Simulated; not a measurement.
GeTe

```
Ge Te
1.0
     5.07742    0.00000    0.00000
    -2.53871    4.39717    0.00000
     0.00000    0.00000    8.73058
Ge Te
3 3
Direct
  0.00000 0.00000 0.15745
  0.66667 0.33333 0.49078
  0.33333 0.66667 0.82412
  0.66667 0.33333 0.17588
  0.33333 0.66667 0.50922
  0.00000 0.00000 0.84255
```

Space group R3m; a structure from a database of computed crystals, not necessarily the ambient phase.

The calculation used an electronic-structure code, DFT, r2SCAN, PAW with the program's default frozen-core files, scalar-relativistic.

The density is the valence pseudo-density of a PAW calculation; it isn't the true density close to the nuclei.

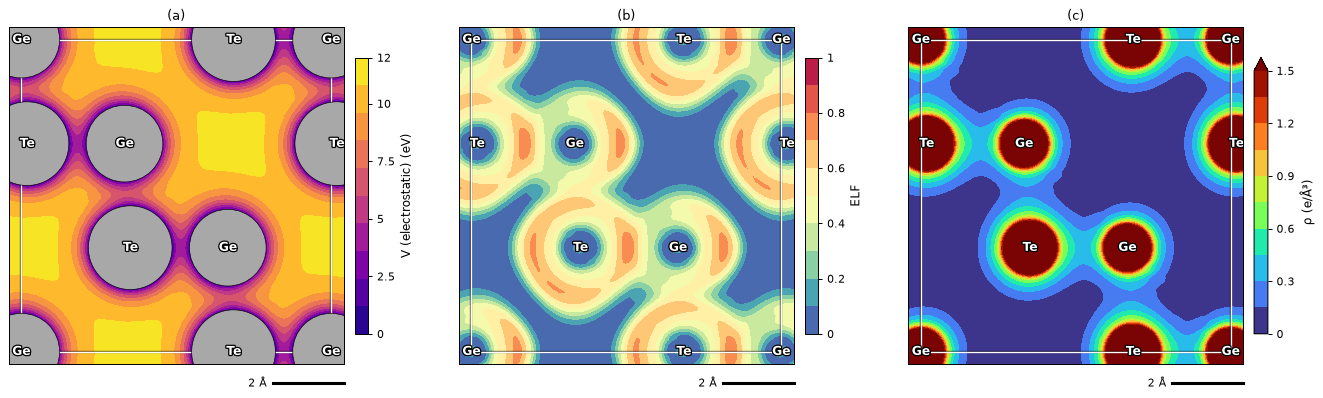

Figure 1. (a) electrostatic potential (local pseudopotential plus Hartree) felt by an electron; (b) ELF; (c) valence electron density on the (110) plane of the conventional cell. Grey discs cover the atomic cores in the potential map.

What does the map show?

The plane passes through Ge and Te nuclei. Ge–Te (2.75 Å): the density is about 0.41 e/Å³ at the midpoint; the ELF peaks at about 0.75 between the atoms. Ge–Te (2.94 Å): ρ at the midpoint is about 0.29 e/Å³; the ELF peaks at about 0.65 in the valence shell of Te, 1.2 Å from its nucleus, and is about 0.60 at the midpoint. Between the atoms the lowest density in this plane is 0.009 e/Å³. Outside the cores the potential energy rises away from the atoms and is highest about 2.9 Å from the nearest atoms; its zero is arbitrary.

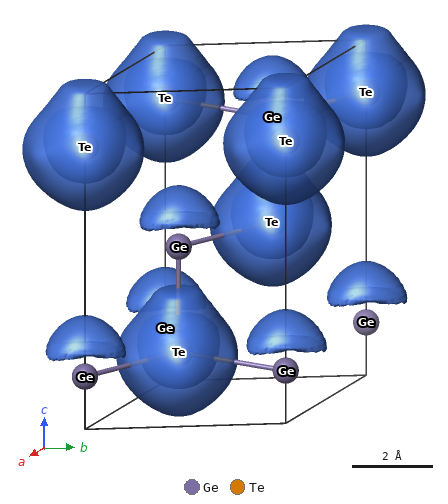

Figure 2. Isosurface of the electron localisation function at 0.55 (blue), seen slightly off an axis. Core shells and regions of very low density are left out. Sticks mark near contacts.

What do the ELF domains correspond to?

The ELF exceeds this value in three regions on Te in which the atom's valence shell and bonds are merged and three lobes on Ge, pointing away from the bonds (lone pairs), counted in one cell of 6 atoms. Any copies at cell faces, edges or corners count once.

Does the calculation make it a metal, or give it a gap?

It is gapped, with a Kohn–Sham gap of 0.93 eV on the k-point mesh, an upper bound to the gap of this method.

The run behind this (2 atoms in its input) needed 8.8 s of wall time on one thread of Intel Xeon 6975P-C (Granite Rapids), with a peak memory of 0.6 GiB. Command: `dft run input.yaml --threads 1 --pin off --max-ram 2048MiB --backend cpu --events-out ev --progress --plain --runs-dir out`. The host was shared, so the time is rough. The program was a development build.
